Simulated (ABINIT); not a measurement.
**Run report: BaTiO3, positron calculation (part 2 of 2)**

Continued. System: BaTiO3 (Pm-3m, 5 atoms in the cell). Method: Kohn-Sham DFT of a periodic cell, LDA, JTH PAW LDA v2.0, no spin polarisation (ABINIT 10.8.3); cutoff 517.02 eV, 5×5×5 k-mesh, fermi-dirac of 0.05 eV. The structure derives from an entry of the Crystallography Open Database.

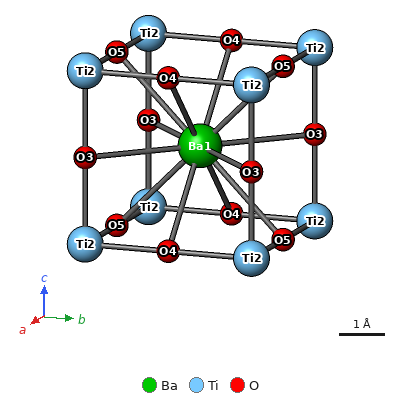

Figure 1. The structure as given in the input (ball-and-stick view of the cell of the calculation, seen slightly off an axis; atoms are numbered from 1 in the order of the input). An atom can appear more than once, as a periodic image.

### Log, continued
```
 cartesian forces (eV/Angstrom) at end:
    1     -0.00000000000000    -0.00000000000000    -0.00000000000000
    2     -0.00000000000000    -0.00000000000000    -0.00000000000000
    3     -0.00000000000000    -0.00000000000000    -0.00000000000000
    4     -0.00000000000000    -0.00000000000000    -0.00000000000000
    5     -0.00000000000000    -0.00000000000000    -0.00000000000000
 frms,max,avg= 0.0000000E+00 0.0000000E+00   0.000E+00  0.000E+00  0.000E+00 e/A
 length scales=  7.570242855300  7.570242855300  7.570242855300 bohr
              =  4.005999997308  4.005999997308  4.005999997308 angstroms
 Fermi (or HOMO) energy (hartree) =   0.16814   Average Vxc (hartree)=  -0.43292
 Eigenvalues (hartree) for nkpt=  10  k points:
 kpt#   1, nband= 24, wtk=  0.00800, kpt=  0.0000  0.0000  0.0000 (reduced coord)
  -1.91823   -1.05622   -1.05622   -1.05622   -0.77078   -0.47153   -0.44537   -0.44537
  -0.22472   -0.22472   -0.22472    0.05397    0.05397    0.05397    0.09772    0.09772
   0.09772    0.13340    0.13340    0.13340    0.19979    0.19979    0.19979    0.28358
      occupation numbers for kpt#   1
   2.00000    2.00000    2.00000    2.00000    2.00000    2.00000    2.00000    2.00000
   2.00000    2.00000    2.00000    2.00000    2.00000    2.00000    2.00000    2.00000
   2.00000    2.00000    2.00000    2.00000    0.00000    0.00000    0.00000    0.00000
 prteigrs : prtvol=0 or 1, do not print more k-points.

--- !EnergyTerms
iteration_state     : {dtset: 1, }
comment             : Components of total free energy in Hartree
kinetic             :  3.93247012858192E+01
hartree             :  2.91238435951636E+01
xc                  : -2.15631570711246E+01
Ewald energy        : -1.03574517585627E+02
psp_core            :  9.29088824515754E+00
local_psp           : -8.96403795377128E+01
PAW spherical_terms :  3.53211723635809E+00
internal            : -1.33506503831966E+02
'-kT*entropy'       : -2.04136093950612E-10
total_energy        : -1.33506503832170E+02
total_energy_eV     : -3.63289704212772E+03
...

--- !EnergyTermsDC
iteration_state     : {dtset: 1, }
comment             : '"Double-counting" decomposition of free energy'
band_energy         : -1.46559254871295E+01
Ewald energy        : -1.03574517585627E+02
psp_core            :  9.29088824515754E+00
xc_dc               : -2.73302539159589E+01
PAW spherical_terms :  2.76330273465665E+00
internal            : -1.33506506008901E+02
'-kT*entropy'       : -2.04136093950612E-10
total_energy_dc     : -1.33506506009105E+02
total_energy_dc_eV  : -3.63289710136514E+03
...

--- !EnergyTermsWithPAWCore
iteration_state     : {dtset: 1, }
comment             : 'Components of total free energy, including PAW core contributions'
Total energy        : -9.20619586142637E+03
Total energy DC     : -9.20619586360331E+03
Total energy (eV)   : -2.50513351441425E+05
Total energy DC (eV): -2.50513351500662E+05
...

 Cartesian components of stress tensor (hartree/bohr^3)
  sigma(1 1)=  2.90270668E-04  sigma(3 2)=  0.00000000E+00
  sigma(2 2)=  2.90270668E-04  sigma(3 1)=  0.00000000E+00
  sigma(3 3)=  2.90270668E-04  sigma(2 1)=  0.00000000E+00

-Cartesian components of stress tensor (GPa)         [Pressure= -8.5401E+00 GPa]
- sigma(1 1)=  8.54005791E+00  sigma(3 2)=  0.00000000E+00
- sigma(2 2)=  8.54005791E+00  sigma(3 1)=  0.00000000E+00
- sigma(3 3)=  8.54005791E+00  sigma(2 1)=  0.00000000E+00

================================================================================
== DATASET  2 ==================================================================

--- !DatasetInfo
iteration_state: {dtset: 2, }
dimensions: {natom: 5, nkpt: 1, mband: 1, nsppol: 1, nspinor: 1, nspden: 1, mpw: 872, }
cutoff_energies: {ecut:  19.0, pawecutdg:  38.0, }
electrons: {nelect:   1.00000000E+00, charge:   0.00000000E+00, occopt:   2.00000000E+00, tsmear:   1.00000000E-02, }
meta: {optdriver: 0, ionmov: 0, optcell: 0, iscf: 17, paral_kgb: 0, }
...

 mkfilename : getden/=0, take file _DEN from output of DATASET   1.

 Exchange-correlation functional for the present dataset will be:
  LDA: Perdew-Wang 92 LSD fit to Ceperley-Alder data - ixc=7
  J.P.Perdew and Y.Wang, PRB 45, 13244 (1992)

 Real(R)+Recip(G) space primitive vectors, cartesian coordinates (Bohr,Bohr^-1):
 R(1)=  7.5702429  0.0000000  0.0000000  G(1)=  0.1320962  0.0000000  0.0000000
 R(2)=  0.0000000  7.5702429  0.0000000  G(2)=  0.0000000  0.1320962  0.0000000
 R(3)=  0.0000000  0.0000000  7.5702429  G(3)=  0.0000000  0.0000000  0.1320962
 Unit cell volume ucvol=  4.3383984E+02 bohr^3
 Angles (23,13,12)=  9.00000000E+01  9.00000000E+01  9.00000000E+01 degrees

 Coarse grid specifications (used for wave-functions):

 getcut: wavevector=  0.0000  0.0000  0.0000  ngfft=  30  30  30
         ecut(hartree)=     19.000   => boxcut(ratio)=   2.01962

 Fine grid specifications (used for densities):

 getcut: wavevector=  0.0000  0.0000  0.0000  ngfft=  45  45  45
         ecut(hartree)=     38.000   => boxcut(ratio)=   2.09453

--- Pseudopotential description ------------------------------------------------
- pspini: atom type   1  psp file is ./Ba.LDA_PW-JTH.xml
 Pseudopotential format is: paw10
 basis_size (lnmax)=  6 (lmn_size= 18), orbitals=   0   0   1   1   2   2
 Spheres core radius: rc_sph= 2.31518568
 Shapefunction is SIN type: shapef(r)=[sin(pi*r/rshp)/(pi*r/rshp)]**2
 Radius for shape functions =  1.90897922
 Compensation charge density is not taken into account in XC energy/potential

- pspini: atom type   2  psp file is ./Ti.LDA_PW-JTH.xml
 Pseudopotential format is: paw10
 basis_size (lnmax)=  6 (lmn_size= 18), orbitals=   0   0   1   1   2   2
 Spheres core radius: rc_sph= 2.30802695
 Shapefunction is BESSEL type: shapef(r,l)=aa(1,l)*jl(q(1,l)*r)+aa(2,l)*jl(q(2,l)*r)
 Radius for shape functions =  2.01037111
 Compensation charge density is not taken into account in XC energy/potential

- pspini: atom type   3  psp file is ./O.LDA_PW-JTH.xml
 Pseudopotential format is: paw10
 basis_size (lnmax)=  4 (lmn_size=  8), orbitals=   0   0   1   1
 Spheres core radius: rc_sph= 1.41465230
 Shapefunction is SIN type: shapef(r)=[sin(pi*r/rshp)/(pi*r/rshp)]**2
 Radius for shape functions =  1.20231231
 Compensation charge density is not taken into account in XC energy/potential

--------------------------------------------------------------------------------

================================================================================

--- !BeginCycle
iteration_state: {dtset: 2, }
solver: {iscf: 17, nstep: 80, nline: 10, wfoptalg: 10, }
tolerances: {toldfe: 1.00E-07, }
...

     iter   Etot(hartree)      deltaE(h)  residm     nres2
 ETOT  1  -133.75863481531    -1.338E+02 3.269E+00 1.384E-01
 ETOT  2  -133.91127892242    -1.526E-01 6.109E-04 3.085E-02
 ETOT  3  -133.91128381991    -4.897E-06 3.287E-09 3.005E-03
 ETOT  4  -133.91128671345    -2.894E-06 3.234E-13 1.157E-04
 ETOT  5  -133.91128368752     3.026E-06 7.044E-16 7.370E-07
 ETOT  6  -133.91128368764    -1.283E-10 1.956E-20 3.227E-08
 ETOT  7  -133.91128368754     9.959E-11 2.226E-22 1.886E-09

 At SCF step    7, etot is converged :
  for the second time, diff in etot=  9.959E-11 < toldfe=  1.000E-07

--- !ResultsGS
iteration_state: {dtset: 2, }
comment   : Summary of ground state results
lattice_vectors:
- [  7.5702429,   0.0000000,   0.0000000, ]
- [  0.0000000,   7.5702429,   0.0000000, ]
- [  0.0000000,   0.0000000,   7.5702429, ]
lattice_lengths: [   7.57024,    7.57024,    7.57024, ]
lattice_angles: [ 90.000,  90.000,  90.000, ] # degrees, (23, 13, 12)
lattice_volume:   4.3383984E+02
convergence: {deltae:  9.959E-11, res2:  1.886E-09, residm:  2.226E-22, diffor:  0.000E+00, }
etotal    :  -1.33911284E+02
entropy   :   0.00000000E+00
fermie    :  -4.04777678E-01
cartesian_stress_tensor: null
pressure_GPa: null
xred      :
- [  5.0000E-01,   5.0000E-01,   5.0000E-01, Ba]
- [  0.0000E+00,   0.0000E+00,   0.0000E+00, Ti]
- [  0.0000E+00,   0.0000E+00,   5.0000E-01,  O]
- [  0.0000E+00,   5.0000E-01,   0.0000E+00,  O]
- [  5.0000E-01,   0.0000E+00,   0.0000E+00,  O]
cartesian_forces: null
force_length_stats: {min: null, max: null, mean: null, }
...

 Integrated electronic density in atomic spheres:
 ------------------------------------------------
 Atom  Sphere_radius  Integrated_density
    1        2.31519          0.03555402
    2        2.30803          0.05291272
    3        1.41465          0.01402815
    4        1.41465          0.01402815
    5        1.41465          0.01402815

--------------------------------------------------------------------------------
 Results for electron-positron annihilation:

 # Zero-positron density limit of Arponen and Pajanne fitted by Sterne & Kaiser
   Ref.: P.A. Sterne and J.H. Kaiser, Phys. Rev. B 43, 13892 (1991)
 # Enhancement factor of Sterne & Kaiser
   Ref.: P.A. Sterne and J.H. Kaiser, Phys. Rev. B 43, 13892 (1991)

 Positron lifetime                         (ps)   =  1.35251951E+02
 Positron lifetime with IPM for core elec. (ps)   =  1.35710265E+02
 Annihilation rate                         (ns-1) =  7.39360867E+00
 Annihilation rate with IPM for core elec. (ns-1) =  7.36863934E+00

 Annihilation rate core/valence decomposition:
   Core    contribution to ann.rate          (ns-1) =  1.91238439E-01
   Valence contribution to ann.rate          (ns-1) =  7.20237023E+00
   Core    contribution to ann.rate with IPM (ns-1) =  1.57784217E-01
   Valence contribution to ann.rate with IPM (ns-1) =  7.21085512E+00

 Annihilation rate PAW decomposition:
   Plane-wave contribution to ann.rate          (ns-1) =  7.28447748E+00
   Plane-wave valence contribution to ann.rate  (ns-1) =  7.22276409E+00
   On-site core contribution to ann.rate        (ns-1) =  1.29525043E-01
   On-site valence contribution to ann.rate     (ns-1) = -2.03938624E-02
   Plane-wave contribution to ann.rate with IPM (ns-1) =  7.26404043E+00
   Plane-wave core contrb. to ann.rate with IPM (ns-1) =  3.09498547E-02

      (*) IPM=Independent particle Model

================================================================================

 ----iterations are completed or convergence reached----

 Mean square residual over all n,k,spin=   22.259E-23; max=  22.259E-23
 reduced coordinates (array xred) for    5 atoms
       0.500000000000      0.500000000000      0.500000000000
       0.000000000000      0.000000000000      0.000000000000
       0.000000000000      0.000000000000      0.500000000000
       0.000000000000      0.500000000000      0.000000000000
       0.500000000000      0.000000000000      0.000000000000
 rms dE/dt=  0.0000E+00; max dE/dt=  0.0000E+00; dE/dt below (all hartree)
    1       0.000000000000      0.000000000000      0.000000000000
    2       0.000000000000      0.000000000000      0.000000000000
    3       0.000000000000      0.000000000000      0.000000000000
    4       0.000000000000      0.000000000000      0.000000000000
    5       0.000000000000      0.000000000000      0.000000000000

 cartesian coordinates (angstrom) at end:
    1      2.00299999865415     2.00299999865415     2.00299999865415
    2      0.00000000000000     0.00000000000000     0.00000000000000
    3      0.00000000000000     0.00000000000000     2.00299999865415
    4      0.00000000000000     2.00299999865415     0.00000000000000
    5      2.00299999865415     0.00000000000000     0.00000000000000
 length scales=  7.570242855300  7.570242855300  7.570242855300 bohr
              =  4.005999997308  4.005999997308  4.005999997308 angstroms
 Fermi (or HOMO) energy (hartree) =  -0.40478   Average Vxc (hartree)=  -0.35444
 Eigenvalues (hartree) for nkpt=   1  k points:
 kpt#   1, nband=  1, wtk=  1.00000, kpt=  0.0000  0.0000  0.0000 (reduced coord)
  -0.40478

--- !EnergyTerms
iteration_state     : {dtset: 2, }
comment             : Components of total free energy in Hartree
kinetic             :  9.26202982608797E-02
local_psp           : -5.08267169682368E-01
PAW spherical_terms :  1.65555308589838E-02
positronic          : -3.99091340562501E-01
electronic          : -1.33506506009105E+02
electron_positron_interaction: -5.69852387844160E-03
total_energy        : -1.33911295873546E+02
total_energy_eV     : -3.64391199471490E+03
...

--- !EnergyTermsDC
iteration_state     : {dtset: 2, }
comment             : '"Double-counting" decomposition of free energy'
band_energy         : -4.04777678415874E-01
PAW spherical_terms :  0.00000000000000E+00
electron_positron_dc:  5.69852385533006E-03
positronic          : -3.99079154560548E-01
electronic          : -1.33506506009105E+02
electron_positron_interaction: -5.69852387844160E-03
total_energy_dc     : -1.33911283687544E+02
total_energy_dc_eV  : -3.64391166311690E+03
...

== END DATASET(S) ==============================================================
================================================================================

 -outvars: echo values of variables after computation  --------
            acell      7.5702428553E+00  7.5702428553E+00  7.5702428553E+00 Bohr
           etotal1    -1.3350650601E+02
           etotal2    -1.3391128369E+02
            fcart1    -0.0000000000E+00 -0.0000000000E+00 -0.0000000000E+00
                      -0.0000000000E+00 -0.0000000000E+00 -0.0000000000E+00
                      -0.0000000000E+00 -0.0000000000E+00 -0.0000000000E+00
                      -0.0000000000E+00 -0.0000000000E+00 -0.0000000000E+00
                      -0.0000000000E+00 -0.0000000000E+00 -0.0000000000E+00
            fcart2     9.9999999999E+99  9.9999999999E+99  9.9999999999E+99
                       9.9999999999E+99  9.9999999999E+99  9.9999999999E+99
                       9.9999999999E+99  9.9999999999E+99  9.9999999999E+99
                       9.9999999999E+99  9.9999999999E+99  9.9999999999E+99
                       9.9999999999E+99  9.9999999999E+99  9.9999999999E+99
           strten1     2.9027066849E-04  2.9027066849E-04  2.9027066849E-04
                       0.0000000000E+00  0.0000000000E+00  0.0000000000E+00
           strten2     9.9999999999E+99  9.9999999999E+99  9.9999999999E+99
                       9.9999999999E+99  9.9999999999E+99  9.9999999999E+99
           xangst      2.0029999987E+00  2.0029999987E+00  2.0029999987E+00
                       0.0000000000E+00  0.0000000000E+00  0.0000000000E+00
                       0.0000000000E+00  0.0000000000E+00  2.0029999987E+00
                       0.0000000000E+00  2.0029999987E+00  0.0000000000E+00
                       2.0029999987E+00  0.0000000000E+00  0.0000000000E+00
             xred      5.0000000000E-01  5.0000000000E-01  5.0000000000E-01
                       0.0000000000E+00  0.0000000000E+00  0.0000000000E+00
                       0.0000000000E+00  0.0000000000E+00  5.0000000000E-01
                       0.0000000000E+00  5.0000000000E-01  0.0000000000E+00
                       5.0000000000E-01  0.0000000000E+00  0.0000000000E+00
 Calculation completed.
```

This output came from the following input.

### Input file
```
# Datasets
ndtset 2

# Pseudopotentials
pp_dirpath "./"
pseudos "Ba.LDA_PW-JTH.xml, Ti.LDA_PW-JTH.xml, O.LDA_PW-JTH.xml"

# Structure
acell 7.5702428553 7.5702428553 7.5702428553
rprim
     1.0000000000     0.0000000000     0.0000000000
     0.0000000000     1.0000000000     0.0000000000
     0.0000000000     0.0000000000     1.0000000000
ntypat 3
znucl 56 22 8
natom 5
typat 1 2 3 3 3
xred
            1/2            1/2            1/2
            0.0            0.0            0.0
            0.0            0.0            1/2
            0.0            1/2            0.0
            1/2            0.0            0.0

# Plane-wave basis
ecut 19.0
pawecutdg 38.0

# Exchange and correlation
ixc 7

# SCF cycle
nstep 80

# Output
iomode 3
prteig 0
prtebands 0
prtwf 0

# Dataset 1: electrons
kptopt1 1
ngkpt1 5 5 5
nshiftk1 1
shiftk1 0.0 0.0 0.0
nband1 24
occopt1 3
tsmear1 0.05 eV
tolvrs1 1.0e-10
prtden1 1

# Dataset 2: positron in the electrons' density
positron2 1
ixcpositron2 11
getden2 1
kptopt2 0
nkpt2 1
kpt2 0.0 0.0 0.0
nband2 1
occopt2 2
occ2 1.0
posocc2 1.0
toldfe2 1.0e-7
nline2 10
nnsclo2 2
optforces2 0
optstress2 0
prtden2 0
```

Command:
```bash
abinit run.abi > log 2>&1
```

### Results in brief

- outcome: converged
- space group (tolerance 0.01 Å): Pm-3m (221)
- electrons treated: 40
- free energy: −3632.8971 eV
- positron lifetime (one of the program's estimates): 135.3 ps
- Fermi energy: 4.575 eV
- gap on the k-point mesh: 1.79 eV
- pressure: −8.54 GPa
- largest force (length of the vector): under 0.001 eV/Å
- hardware: 1 thread of Intel Xeon (Granite Rapids), 128 GiB of memory available, shared host
- wall time: 16 s
- peak memory: 0.09 GiB

Points of doubt noted for this run: jth ba apart from other sets; PAW basis incomplete for positron. The cell is under a tension of 8.5 GPa at this level, so it is not at its equilibrium volume.
